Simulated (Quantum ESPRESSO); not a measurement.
# W: single-point calculation

The run: single-point calculation of W (Fm-3m, 1 atom in the cell). Method and program: Kohn-Sham DFT of a periodic cell, r2SCAN, SG15 PBE 1.2, no spin polarisation (Quantum ESPRESSO 7.5).

The structure derives from an entry of the Crystallography Open Database. The volume is scaled by 0.94.

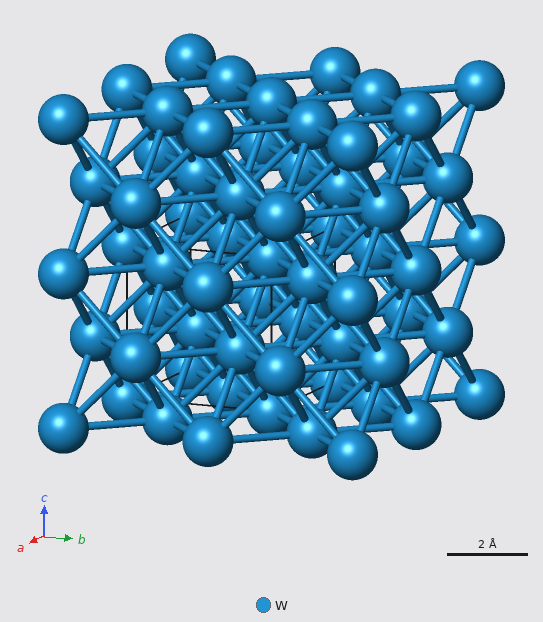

Figure 1. The structure (ball-and-stick view of the cell 4 times as large as that of the calculation, set on its symmetry axes, repeated 2 × 2 × 2, seen slightly off an axis). An atom can appear more than once, as a periodic image.

### The input
```
&CONTROL
  calculation = 'scf'
  prefix = 'pwscf'
  outdir = './tmp'
  pseudo_dir = './pseudo'
  tstress = .true.
  disk_io = 'nowf'
/
&SYSTEM
  ibrav = 0
  nat = 1
  ntyp = 1
  ecutwfc = 75
  nbnd = 21
  input_dft = 'r2scan'
  occupations = 'smearing'
  smearing = 'fd'
  degauss = 0.00367493
  nosym = .true.
  nr1 = 32
  nr2 = 32
  nr3 = 32
/
&ELECTRONS
  conv_thr = 1d-08
  electron_maxstep = 120
  mixing_beta = 0.5
/
ATOMIC_SPECIES
W    183.8400 W_ONCV_PBE-1.2.upf
CELL_PARAMETERS angstrom
   0.0000000000    1.9885598007    1.9885598007
   1.9885598007    0.0000000000    1.9885598007
   1.9885598007    1.9885598007    0.0000000000
ATOMIC_POSITIONS crystal
W      0.0000000000    0.0000000000    0.0000000000
K_POINTS automatic
8 8 8 0 0 0
```

Machine: 2 threads of Intel Xeon (Granite Rapids), 32 GiB of memory available, shared host.

Run as:
```bash
OMP_NUM_THREADS=1 mpirun -n 2 pw.x -nk 2 -in pw.in > pw.out
```

### The program's output
```
This program is part of the open-source Quantum ESPRESSO suite
     for quantum simulation of materials; please cite
         "P. Giannozzi et al., J. Phys.:Condens. Matter 21 395502 (2009);
         "P. Giannozzi et al., J. Phys.:Condens. Matter 29 465901 (2017);
         "P. Giannozzi et al., J. Chem. Phys. 152 154105 (2020);
          URL
     in publications or presentations arising from this work. More details at

     IMPORTANT: XC functional enforced from input :
     Exchange-correlation= R2SCAN
                           (   0   0   0   0   0 497 498)
     Any further DFT definition will be discarded
     Please, verify this is what you really want

     K-points division:     npool     =       2
     Subspace diagonalization in iterative solution of the eigenvalue problem:
     a serial algorithm will be used

     G-vector sticks info
     --------------------
     sticks:   dense  smooth     PW     G-vecs:    dense   smooth      PW
     Sum         583     583    199                 9377     9377    1807

     Using Slab Decomposition

     bravais-lattice index     =            0
     lattice parameter (alat)  =       5.3144  a.u.
     unit-cell volume          =     106.1311 (a.u.)^3
     number of atoms/cell      =            1
     number of atomic types    =            1
     number of electrons       =        28.00
     number of Kohn-Sham states=           21
     kinetic-energy cutoff     =      75.0000  Ry
     charge density cutoff     =     300.0000  Ry
     scf convergence threshold =      1.0E-08
     mixing beta               =       0.5000
     number of iterations used =            8  plain     mixing
     Exchange-correlation= R2SCAN
                           (   0   0   0   0   0 497 498)

     celldm(1)=   5.314379  celldm(2)=   0.000000  celldm(3)=   0.000000
     celldm(4)=   0.000000  celldm(5)=   0.000000  celldm(6)=   0.000000

     crystal axes: (cart. coord. in units of alat)
               a(1) = (   0.000000   0.707107   0.707107 )
               a(2) = (   0.707107   0.000000   0.707107 )
               a(3) = (   0.707107   0.707107   0.000000 )

     reciprocal axes: (cart. coord. in units 2 pi/alat)
               b(1) = ( -0.707107  0.707107  0.707107 )
               b(2) = (  0.707107 -0.707107  0.707107 )
               b(3) = (  0.707107  0.707107 -0.707107 )

     PseudoPot. # 1 for W  read from file:
     W_ONCV_PBE-1.2.upf
     Pseudo is Norm-conserving, Zval = 28.0
     Generated using ONCVPSP code by D. R. Hamann
     Using radial grid of  602 points,  8 beta functions with:
                l(1) =   0
                l(2) =   0
                l(3) =   1
                l(4) =   1
                l(5) =   2
                l(6) =   2
                l(7) =   3
                l(8) =   3

     atomic species   valence    mass     pseudopotential
     W                28.00   183.84000     W ( 1.00)

     No symmetry found

   Cartesian axes

     site n.     atom                  positions (alat units)
         1        W      tau(   1) = (   0.0000000   0.0000000   0.0000000  )

     number of k points=   260  Fermi-Dirac smearing, width (Ry)=  0.0037

     Number of k-points >= 100: set verbosity='high' to print them.

     Dense  grid:     9377 G-vectors     FFT dimensions: (  32,  32,  32)

     WARNING: libxc functional with ID  497 depends
      on external parameters: check the user_guide of
      QE if you need to modify them or to check their
      default values.

     WARNING: libxc functional with ID  498 depends
      on external parameters: check the user_guide of
      QE if you need to modify them or to check their
      default values.

     Initial potential from superposition of free atoms

     starting charge      27.9330, renormalised to      28.0000
     Starting wfcs are random

     Self-consistent Calculation

     iteration #  1     ecut=    75.00 Ry     beta= 0.50
     Davidson diagonalization with overlap
     ethr =  1.00E-02,  avg # of iterations =  8.0

     total energy              =    -542.53736391 Ry
     estimated scf accuracy    <      48.43257439 Ry

     iteration #  2     ecut=    75.00 Ry     beta= 0.50
     Davidson diagonalization with overlap
     ethr =  1.00E-02,  avg # of iterations =  1.0

     total energy              =    -542.75481618 Ry
     estimated scf accuracy    <      14.35191161 Ry

     iteration #  3     ecut=    75.00 Ry     beta= 0.50
     Davidson diagonalization with overlap
     ethr =  1.00E-02,  avg # of iterations =  1.0

     total energy              =    -542.76444565 Ry
     estimated scf accuracy    <       0.06256257 Ry

     iteration #  4     ecut=    75.00 Ry     beta= 0.50
     Davidson diagonalization with overlap
     ethr =  2.23E-04,  avg # of iterations =  1.2

     total energy              =    -542.76503758 Ry
     estimated scf accuracy    <       0.00153705 Ry

     iteration #  5     ecut=    75.00 Ry     beta= 0.50
     Davidson diagonalization with overlap
     ethr =  5.49E-06,  avg # of iterations =  2.3

     total energy              =    -542.76505563 Ry
     estimated scf accuracy    <       0.00011983 Ry

     iteration #  6     ecut=    75.00 Ry     beta= 0.50
     Davidson diagonalization with overlap
     ethr =  4.28E-07,  avg # of iterations =  1.3

     total energy              =    -542.76506124 Ry
     estimated scf accuracy    <       0.00003125 Ry

     iteration #  7     ecut=    75.00 Ry     beta= 0.50
     Davidson diagonalization with overlap
     ethr =  1.12E-07,  avg # of iterations =  1.0

     total energy              =    -542.76506145 Ry
     estimated scf accuracy    <       0.00000030 Ry

     iteration #  8     ecut=    75.00 Ry     beta= 0.50
     Davidson diagonalization with overlap
     ethr =  1.08E-09,  avg # of iterations =  2.0

     total energy              =    -542.76506146 Ry
     estimated scf accuracy    <       0.00000003 Ry

     iteration #  9     ecut=    75.00 Ry     beta= 0.50
     Davidson diagonalization with overlap
     ethr =  1.20E-10,  avg # of iterations =  1.3

     End of self-consistent calculation

     Number of k-points >= 100: set verbosity='high' to print the bands.

     the Fermi energy is    34.5752 ev

!    total energy              =    -542.76506147 Ry
     estimated scf accuracy    <          3.2E-09 Ry
     smearing contrib. (-TS)   =      -0.00095801 Ry
     internal energy E=F+TS    =    -542.76410346 Ry

     The total energy is F=E-TS. E is the sum of the following terms:
     one-electron contribution =    -117.53566728 Ry
     hartree contribution      =      94.59825227 Ry
     xc contribution           =     -41.55483896 Ry
     ewald contribution        =    -478.27184949 Ry

     convergence has been achieved in   9 iterations

     Computing stress (Cartesian axis) and pressure

          total   stress  (Ry/bohr**3)                   (kbar)     P=      -24.42
  -0.00016598  -0.00000000   0.00000000          -24.42       -0.00        0.00
  -0.00000000  -0.00016598   0.00000000           -0.00      -24.42        0.00
   0.00000000   0.00000000  -0.00016597            0.00        0.00      -24.42

=------------------------------------------------------------------------------=
   JOB DONE.
=------------------------------------------------------------------------------=
```

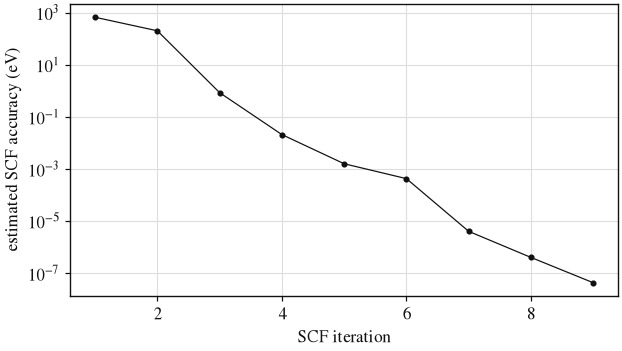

Figure 2. Convergence of the self-consistent field: estimated SCF accuracy against the iteration. The field takes 9 iterations in all.

### Key numbers

```csv
quantity,value
outcome,converged
space group (tolerance 0.01 Å),Fm-3m (225)
electrons treated,28
free energy,−7384.6949 eV
Fermi energy,34.575 eV
gap on the k-point mesh,none (metallic)
pressure,−2.44 GPa
wall time,71 s (CPU time 2.4 min)
peak memory,0.22 GiB
```

### Notes

Further notes kept with the run: potentials made for another functional. Points of doubt noted for this run: coarse mesh; potentials made for another functional. Spin–orbit coupling is left out, which matters for W.
